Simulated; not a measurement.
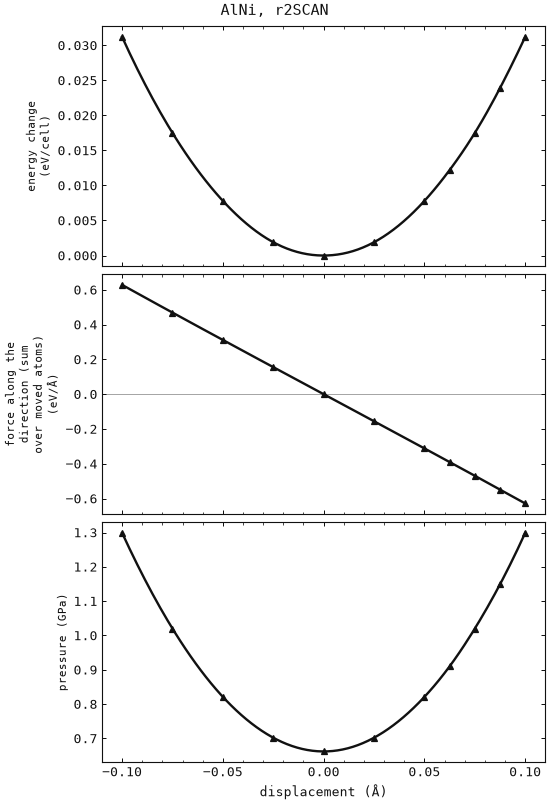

The picture above shows the energy change, force along the direction (sum over moved atoms) and pressure against displacement for AlNi, space group Cmmm (No. 65).

Cell as given: a = 2.752 Å, b = 2.752 Å, c = 3.099 Å, α = 90.00°, β = 90.00°, γ = 90.43°; 2 atoms.

Computed with an electronic-structure code: all atoms of one element of a crystal moved along a line, all else fixed, by plane-wave density functional theory with PAW datasets, free energies less that of the undisturbed cell, pressure positive in compression; scalar-relativistic. Level: r2SCAN, no spin polarisation.

wave cutoff 500 eV; k mesh 18×18×16; occupations Gaussian; smearing width 0.15 eV; k shift (0, 0, 0) (mesh steps); start as given; moved element Ni; direction (1, 0, 0) (Cartesian unit vector).

The points at displacement −0.075, −0.025, 0.05 and 0.1 follow from computed ones by symmetry.

The numbers behind the figure:

```csv
displacement (Å),energy change (eV/cell),force along the direction (sum over moved atoms) (eV/Å),pressure (GPa)
-0.1000,0.0312,0.63,1.299
-0.0750,0.0175,0.47,1.020
-0.0500,0.0078,0.31,0.821
-0.0250,0.0019,0.16,0.702
0.0000,0.0000,0.00,0.662
0.0250,0.0019,-0.16,0.702
0.0500,0.0078,-0.31,0.821
0.0625,0.0122,-0.39,0.910
0.0750,0.0175,-0.47,1.020
0.0875,0.0239,-0.55,1.149
0.1000,0.0312,-0.63,1.299
```

Keep in mind: no spin polarisation, a magnetic state may lie lower; reference crystal is not relaxed.

Cost: 7 of the runs behind this (r2SCAN single point; inputs of 2 atoms) took 91 s to 2.9 min of wall time each (median 2.7 min), on one thread of Intel Xeon at 2.5 GHz (Skylake/Cascade Lake). Launch command: `dft run input.yaml --threads 1 --pin off --max-ram 2560MiB --backend cpu --events-out ev --progress --plain --runs-dir out`. The hosts were shared, and the program was a development build.
